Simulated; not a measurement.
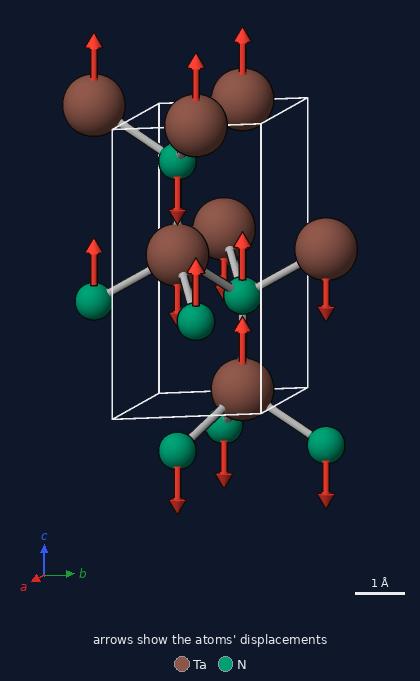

Lattice vibrations of solid TaN, space group P6₃mc (No. 186), at the zone centre. The optical levels lie at 89 (×2), 164, 357 (×2), 479 (×2), 567, 663 cm⁻¹. One mode is drawn. The red arrows give the relative displacements of the atoms. The picture is a ball-and-stick view of the cell of the calculation, seen slightly off an axis.

All numbers below come from DFT r2SCAN, scalar-relativistic, plane waves, PAW. (plane-wave cutoff 500 eV; k-point mesh 18 × 18 × 8; occupations fermi dirac; smearing width 0.15 eV; no spin polarisation)

The frequencies depend somewhat on the k-mesh and the smearing.

**Which of these frequencies is the drawn mode's?**

The level at 164 cm⁻¹. This is the B₁ mode, optical level 2 of 6, counted from below, silent by symmetry (neither infrared- nor Raman-active). All motion is along c; atoms of one kind move against one another, with no net shift of any sublattice; the kinetic energy is shared as Ta 93 %, N 7 %.

The r2SCAN phonon run behind this needed 9.8 min of wall time on one thread of AMD EPYC 9R45 (Zen 5), with a peak memory of 3 GiB. Launch command: `dft run input.yaml --threads 1 --pin off --max-ram 3072MiB --backend cpu --events-out ev --progress --plain --runs-dir out`. The host was shared with other jobs. The program was a development build.
